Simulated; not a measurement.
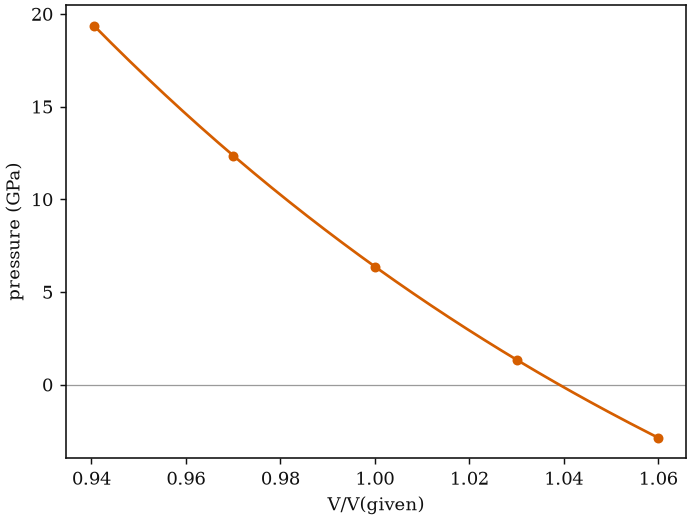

The picture above shows the pressure against V/V(given).

Computed with an electronic-structure code: periodic Kohn-Sham DFT of a crystal at fixed atoms, scaled to the stated factor times the given cell; pressure positive in compression, energy less spherical unpolarised free atoms. Level: PBE.

Question: For which of these solids was it computed?
A. InRh, Pm-3m (No. 221), 16.3 Å³/atom
B. CsH, Fm-3m (No. 225), 32.4 Å³/atom
C. CdAg, Pm-3m (No. 221), 18.5 Å³/atom

Answer: A, InRh: pressure from −2.9 GPa to 19.4 GPa. The others give: CdAg, pressure from −0.7 GPa to 11.4 GPa; CsH, pressure from −0.262 GPa to 0.952 GPa.

For CsH, limits of the calculation: no spin-orbit coupling on heavy atoms.

Cost: 15 timed runs behind this (inputs of 2 atoms) took 4.3 to 25 s of wall time each (median 4.9 s), on one thread (processor not recorded). The program was a development build.
